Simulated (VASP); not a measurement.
## Run report: MgB2, optical-spectrum calculation (part 1 of 3)

System: MgB2 (P6/mmm, 3 atoms in the cell).
Method: Kohn-Sham DFT of a periodic cell, PBE, VASP PAW PBE potentials, recommended, no spin polarisation (VASP 6.6.1).

The structure derives from an entry of the Crystallography Open Database.

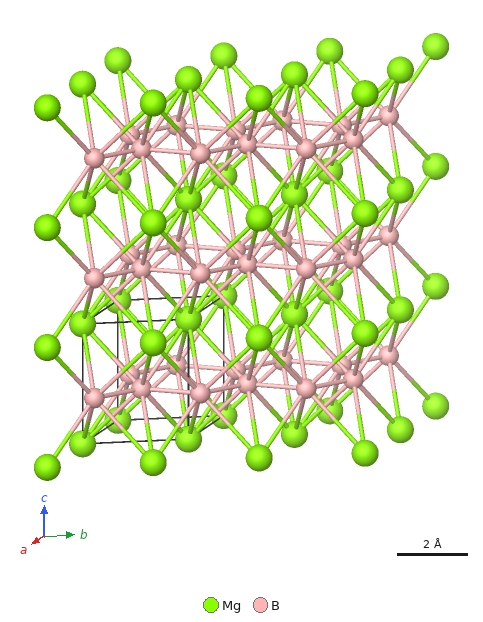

**Figure 1.** The input geometry (ball-and-stick view of the cell of the calculation, repeated 2 × 3 × 3, seen slightly off an axis).

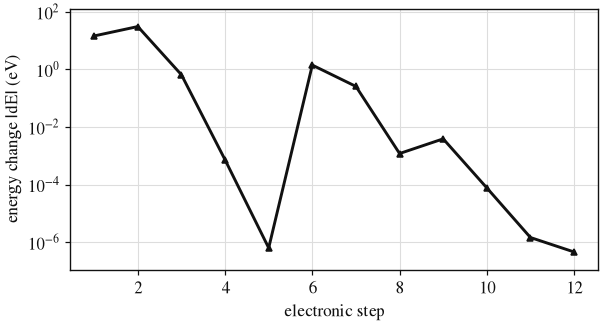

**Figure 2.** Convergence of the self-consistent field: energy change |dE| against the electronic step. It takes 12 electronic steps. The density is held fixed in the first few steps, and dE rises again when its update begins.

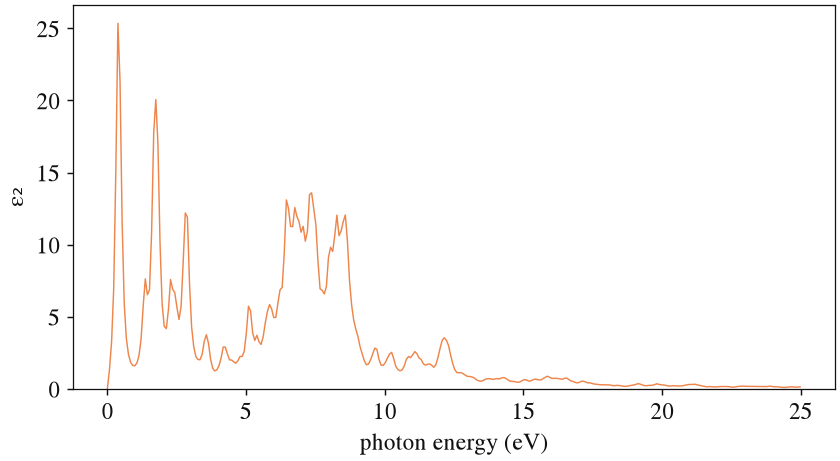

**Figure 3.** Imaginary part of the dielectric function (first component that the program prints). The highest peak, 25.3, lies at 0.38 eV.

The input and output of the run follow.

### INCAR
```
SYSTEM = MgB2
PREC = Accurate
ENCUT = 520
EDIFF = 1E-6
ISMEAR = 0
SIGMA = 0.02
LREAL = .FALSE.
LASPH = .TRUE.
NELM = 80
ALGO = Normal
ISIF = 2
LWAVE = .FALSE.
LCHARG = .FALSE.
GGA = PE
LOPTICS = .TRUE.
NBANDS = 36
NEDOS = 1000
CSHIFT = 0.1
```

### KPOINTS
```
Automatic mesh
0
G
  10 10 8
  0 0 0
```

### POSCAR
```
MgB2
1.0
    3.0850000000      0.0000000000      0.0000000000
   -1.5425000000      2.6716883707      0.0000000000
    0.0000000000      0.0000000000      3.5230000000
Mg B
1 2
Direct
    0.0000000000      0.0000000000      0.0000000000
    0.6666666667      0.3333333333      0.5000000000
    0.3333333333      0.6666666667      0.5000000000
```

Launch command:
```bash
cat potpaw_PBE.64/Mg/POTCAR potpaw_PBE.64/B/POTCAR > POTCAR
mpirun -np 1 vasp_std > vasp.out
```

### OSZICAR
```
N       E                     dE             d eps       ncg     rms          rms(c)
DAV:   1     0.146276588001E+02    0.14628E+02   -0.30338E+03  5104   0.186E+02
DAV:   2    -0.163460932205E+02   -0.30974E+02   -0.29160E+02  6100   0.592E+01
DAV:   3    -0.169995018168E+02   -0.65341E+00   -0.64832E+00  6368   0.692E+00
DAV:   4    -0.170002279810E+02   -0.72616E-03   -0.72604E-03  6296   0.225E-01
DAV:   5    -0.170002286106E+02   -0.62960E-06   -0.62932E-06  6260   0.699E-03    0.521E+00
DAV:   6    -0.155828550276E+02    0.14174E+01   -0.98758E-01  6200   0.187E+00    0.251E+00
DAV:   7    -0.153256362760E+02    0.25722E+00   -0.58849E-01  6532   0.139E+00    0.746E-01
DAV:   8    -0.153244360470E+02    0.12002E-02   -0.38688E-02  6196   0.468E-01    0.323E-01
DAV:   9    -0.153205526423E+02    0.38834E-02   -0.59912E-03  6488   0.145E-01    0.651E-02
DAV:  10    -0.153204757597E+02    0.76883E-04   -0.33201E-04  6384   0.397E-02    0.184E-02
DAV:  11    -0.153204772087E+02   -0.14490E-05   -0.97926E-06  6484   0.803E-03    0.366E-03
DAV:  12    -0.153204767528E+02    0.45584E-06   -0.52996E-07  4632   0.131E-03
   1 F= -.15320477E+02 E0= -.15320370E+02  d E =-.213143E-03
 imaginary and real dielectric function
```

### Parts of OUTCAR
```
SYSTEM = MgB2
   PREC = Accurate
   ENCUT = 520
   EDIFF = 1E-6
   ISMEAR = 0
   LREAL = .FALSE.
   LASPH = .TRUE.
   NELM = 80
   ISIF = 2
   GGA = PE

 ion  position               nearest neighbor table
   1  0.000  0.000  0.000-   2 2.51   3 2.51   2 2.51   3 2.51   2 2.51   2 2.51   3 2.51   3 2.51
                             2 2.51   2 2.51   3 2.51   3 2.51
   2  0.667  0.333  0.500-   3 1.78   3 1.78   3 1.78   1 2.51   1 2.51   1 2.51   1 2.51   1 2.51
                             1 2.51
   3  0.333  0.667  0.500-   2 1.78   2 1.78   2 1.78   1 2.51   1 2.51   1 2.51   1 2.51   1 2.51
                             1 2.51

  LATTYP: Found a hexagonal cell.
 ALAT       =     3.0850000000
 C/A-ratio  =     1.1419773096

  Lattice vectors:

 A1 = (   3.0850000000,   0.0000000000,   0.0000000000)
 A2 = (  -1.5425000000,   2.6716883707,   0.0000000000)
 A3 = (   0.0000000000,   0.0000000000,   3.5230000000)

Analysis of symmetry for initial positions (statically):
=====================================================================
 Subroutine PRICEL returns:
 Original cell was already a primitive cell.

 Routine SETGRP: Setting up the symmetry group for a
 hexagonal supercell.

 Subroutine GETGRP returns: Found 24 space group operations
 (whereof 24 operations were pure point group operations)
 out of a pool of 24 trial point group operations.

The static configuration has the point symmetry D_6h.

Analysis of symmetry for dynamics (positions and initial velocities):
=====================================================================
 Subroutine PRICEL returns:
 Original cell was already a primitive cell.

 Routine SETGRP: Setting up the symmetry group for a
 hexagonal supercell.

 Subroutine GETGRP returns: Found 24 space group operations
 (whereof 24 operations were pure point group operations)
 out of a pool of 24 trial point group operations.

The dynamic configuration has the point symmetry D_6h.

 Subroutine INISYM returns: Found 24 space group operations
 (whereof 24 operations are pure point group operations),
 and found     1 'primitive' translations

----------------------------------------------------------------------------------------

                                     Primitive cell

  volume of cell :      29.0371

  direct lattice vectors                    reciprocal lattice vectors
     3.085000000  0.000000000  0.000000000     0.324149109  0.187147575  0.000000000
    -1.542500000  2.671688371  0.000000000     0.000000000  0.374295150  0.000000000
     0.000000000  0.000000000  3.523000000     0.000000000  0.000000000  0.283848992

  length of vectors
     3.085000000  3.085000000  3.523000000     0.374295150  0.374295150  0.283848992

  position of ions in fractional coordinates (direct lattice)
     0.000000000  0.000000000  0.000000000
     0.666666667  0.333333333  0.500000000
     0.333333333  0.666666667  0.500000000

  ion indices of the primitive-cell ions
   primitive index   ion index
                 1           1
                 2           2
                 3           3

----------------------------------------------------------------------------------------

 KPOINTS: Automatic mesh

Automatic generation of k-mesh.
 Grid dimensions read from file:
 generate k-points for:   10   10    8

 Generating k-lattice:

  Cartesian coordinates                     Fractional coordinates (reciprocal lattice)
     0.032414911  0.018714758  0.000000000     0.100000000  0.000000000  0.000000000
     0.000000000  0.037429515  0.000000000     0.000000000  0.100000000  0.000000000
     0.000000000  0.000000000  0.035481124     0.000000000  0.000000000  0.125000000

  Length of vectors
     0.037429515  0.037429515  0.035481124

  Shift w.r.t. Gamma in fractional coordinates (k-lattice)
     0.000000000  0.000000000  0.000000000

 Subroutine IBZKPT returns following result:
 ===========================================

 Found     70 irreducible k-points:

 Following reciprocal coordinates:
            Coordinates               Weight
  0.000000  0.000000  0.000000      1.000000
  0.100000  0.000000  0.000000      6.000000
  0.200000  0.000000  0.000000      6.000000
  0.300000  0.000000  0.000000      6.000000
  0.400000  0.000000  0.000000      6.000000
  0.500000  0.000000  0.000000      3.000000
  0.100000  0.100000  0.000000      6.000000
  0.200000  0.100000  0.000000     12.000000
  0.300000  0.100000  0.000000     12.000000
  0.400000  0.100000  0.000000     12.000000
  0.200000  0.200000  0.000000      6.000000
  0.300000  0.200000  0.000000     12.000000
  0.400000  0.200000  0.000000      6.000000
  0.300000  0.300000  0.000000      6.000000
  0.000000  0.000000  0.125000      2.000000
  0.100000  0.000000  0.125000     12.000000
  0.200000  0.000000  0.125000     12.000000
  0.300000  0.000000  0.125000     12.000000
  0.400000  0.000000  0.125000     12.000000
  0.500000  0.000000  0.125000      6.000000
  0.100000  0.100000  0.125000     12.000000
  0.200000  0.100000  0.125000     24.000000
  0.300000  0.100000  0.125000     24.000000
  0.400000  0.100000  0.125000     24.000000
 [... further k-points ...]
   k-points           NKPTS =     70   k-points in BZ     NKDIM =     70   number of bands    NBANDS=     36
   number of dos      NEDOS =   1000   number of ions     NIONS =      3
   total plane-waves  NPLWV =  16128
   dimension x,y,z NGX =    24 NGY =   24 NGZ =   28
   dimension x,y,z NGXF=    48 NGYF=   48 NGZF=   56
   ions per type =               1   2
   NGX,Y,Z   is equivalent  to a cutoff of  12.93, 12.93, 13.21 a.u.
   NGXF,Y,Z  is equivalent  to a cutoff of  25.87, 25.87, 26.43 a.u.
 SYSTEM =  MgB2
   PREC   = accura    normal or accurate (medium, high low for compatibility)
   ISTART =      0    job   : 0-new  1-cont  2-samecut
   ICHARG =      2    charge: 1-file 2-atom 10-const
   ISPIN  =      1    spin polarized calculation?
   LNONCOLLINEAR =      F non collinear calculations
   LSORBIT =      F    spin-orbit coupling
   LASPH  =      T    aspherical Exc in radial PAW
   ENCUT  =  520.0 eV  38.22 Ry    6.18 a.u.   5.74  5.74  6.55*2*pi/ulx,y,z
   NELM   =     80;   NELMIN=  2; NELMDL= -5     # of ELM steps
   EDIFF  = 0.1E-05   stopping-criterion for ELM
   LREAL  =      F    real-space projection
   EDIFFG = 0.1E-04   stopping-criterion for IOM
   NSW    =      0    number of steps for IOM
   IBRION =     -1    ionic relax: 0-MD 1-quasi-New 2-CG
   NFREE  =      0    steps in history (QN), initial steepest desc. (CG)
   ISIF   =      2    stress and relaxation
   ISYM   =      2    0-nonsym 1-usesym 2-fastsym
   POTIM  = 0.5000    time-step for ionic-motion
   TEBEG  =    0.0;   TEEND  =   0.0 temperature during run
   PSTRESS=    0.0 pullay stress
   NELECT =       8.0000    total number of electrons
   NUPDOWN=      -1.0000    fix difference up-down
   EMIN   =  10.00;   EMAX   =-10.00  energy-range for DOS
   EFERMI =   0.00;   METHOD = LEGACY
   ISMEAR =     0;   SIGMA  =   0.02  broadening in eV -4-tet -1-fermi 0-gaus
   EFERMI_NEDOS =   21; number of points for ismear=-14 and -15
   IALGO  =     38    algorithm
   IMIX   =      4    mixing-type and parameters
     AMIX     =   0.40;   BMIX     =  1.00
     AMIX_MAG =   1.60;   BMIX_MAG =  1.00
  volume/ion in A,a.u.               =       9.68        65.32
  Fermi-wavevector in a.u.,A,eV,Ry     =   1.065255  2.013040 15.439462  1.134768
  Thomas-Fermi vector in A             =   2.200801
   LORBIT       =      0    0 simple, 1 ext, 2 COOP (PROOUT), +10 PAW based schemes
   GGA     = PE    functional components
   LHFCALC =     F    Hartree Fock is set to
   AEXX    =    0.0000 exact exchange contribution
   IVDW    =     0    specifies the selected vdW correction
   LEPSILON=     F    determine dielectric tensor
   LRPA    =     F    only Hartree local field effects (RPA)
 non-spin polarized calculation
 Gauss-broadening in eV      SIGMA  =   0.02
  energy-cutoff  :      520.00
  volume of cell :       29.04
 maximum number of plane-waves:       806
 NGX is ok and might be reduce to    24
   NGX = 11   NGY = 11   NGZ = 13

 number of electron       8.0000000 magnetization

 Free energy of the ion-electron system (eV)
  ---------------------------------------------------
  ext. energy  EPLUGINS =         0.00000000
  ---------------------------------------------------
  free energy    TOTEN  =       -15.32047675 eV

  energy without entropy =      -15.32026361  energy(sigma->0) =      -15.32037018

 E-fermi :   5.3033     XC(G=0): -10.9099     alpha+bet :-13.5332

 val. band max:        5.2944684777   @ k =   0.1000   0.0000   0.1250
 cond. band min:       5.3215424968   @ k =   0.3000   0.2000   0.0000
 fundamental gap:      0.0270740191
 Fermi energy:         5.3033301011

 k-point     1 :       0.0000    0.0000    0.0000
  band No.  band energies     occupation
      1      -7.1428      2.00000
      2       2.3330      2.00000
      3       5.6390      0.00000
      4       5.6390      0.00000
      5       6.9124      0.00000
      6      11.5744      0.00000
      7      11.5744      0.00000
      8      13.3403      0.00000
      9      15.2008      0.00000
     10      17.9234      0.00000
     11      21.3952      0.00000
     12      21.3952      0.00000
     13      24.0653      0.00000
     14      24.0653      0.00000
     15      24.3099      0.00000
     16      25.0955      0.00000

 k-point     2 :       0.1000    0.0000    0.0000
  band No.  band energies     occupation
      1      -6.9693      2.00000
      2       2.5023      2.00000
      3       4.7835      2.00000
      4       5.2453      1.99996
      5       7.0693      0.00000
      6      11.4281      0.00000
      7      12.3180      0.00000
      8      13.7332      0.00000
      9      14.5926      0.00000
     10      18.7739      0.00000
     11      20.6072      0.00000
     12      21.0105      0.00000
     13      21.6937      0.00000
     14      22.6643      0.00000
     15      25.1855      0.00000
     16      25.2843      0.00000

 k-point     3 :       0.2000    0.0000    0.0000
  band No.  band energies     occupation
      1      -6.4517      2.00000
      2       2.9260      2.00000
      3       3.0044      2.00000
      4       4.4604      2.00000
      5       7.5436      0.00000
      6      10.8862      0.00000
      7      13.0416      0.00000
      8      14.1284      0.00000
      9      14.4716      0.00000
     10      19.5364      0.00000
     11      19.8367      0.00000
     12      20.3206      0.00000
     13      20.7547      0.00000
     14      21.2385      0.00000
     15      25.2207      0.00000
     16      26.4524      0.00000

 k-point     4 :       0.3000    0.0000    0.0000
  band No.  band energies     occupation
      1      -5.5993      2.00000
      2       0.8560      2.00000
      3       3.7409      2.00000
      4       3.8134      2.00000
      5       8.2637      0.00000
      6      10.3613      0.00000
      7      11.1025      0.00000
      8      14.2360      0.00000
      9      16.4378      0.00000
     10      18.6714      0.00000
     11      19.7258      0.00000
     12      19.7642      0.00000
     13      20.2058      0.00000
     14      22.7051      0.00000
     15      25.0203      0.00000
     16      28.0023      0.00000

 k-point     5 :       0.4000    0.0000    0.0000
  band No.  band energies     occupation
      1      -4.4346      2.00000
      2      -1.1052      2.00000
      3       3.2690      2.00000
      4       4.8258      2.00000
      5       8.9486      0.00000
      6       9.2849      0.00000
      7      10.2532      0.00000
      8      13.1209      0.00000
      9      18.0342      0.00000
     10      18.5021      0.00000
     11      19.5837      0.00000
     12      19.7176      0.00000
     13      21.0946      0.00000
     14      23.4120      0.00000
     15      24.6831      0.00000
     16      29.3251      0.00000

 [... the levels of 18 k-points are left out ...]

 k-point    24 :       0.4000    0.1000    0.1250
  band No.  band energies     occupation
      1      -3.5324      2.00000
      2      -1.7707      2.00000
      3       2.4559      2.00000
      4       4.5988      2.00000
      5       7.4751      0.00000
      6      10.4693      0.00000
      7      11.5890      0.00000
      8      13.5017      0.00000
      9      15.4139      0.00000
     10      18.6602      0.00000
     11      19.6038      0.00000
     12      21.5037      0.00000
     13      22.1724      0.00000
     14      23.0833      0.00000
     15      25.7156      0.00000
     16      28.8582      0.00000

 [... further k-points ...]

 [bands above 16 left out]

------------------------ aborting loop because EDIFF is reached ----------------------------------------

  FORCE on cell =-STRESS in cart. coord.  units (eV):
  Direction    XX          YY          ZZ          XY          YZ          ZX
  --------------------------------------------------------------------------------------
  -------------------------------------------------------------------------------------
  Total       -0.1460190     -0.1460190     -0.3191777     -0.0000000     -0.0000000      0.0000000
  in kB       -8.0568712     -8.0568712    -17.6112227     -0.0000000     -0.0000000      0.0000000
  external PRESSURE =     -11.2416550 kB  Pullay stress =       0.0000000 kB

 VOLUME and BASIS-vectors are now :
 -----------------------------------------------------------------------------
  energy-cutoff  :      520.00
  volume of cell :       29.04
      direct lattice vectors                 reciprocal lattice vectors
     3.085000000  0.000000000  0.000000000     0.324149109  0.187147575  0.000000000
    -1.542500000  2.671688371  0.000000000     0.000000000  0.374295150  0.000000000
     0.000000000  0.000000000  3.523000000     0.000000000  0.000000000  0.283848992

 POSITION                                       TOTAL-FORCE (eV/Angst)
```
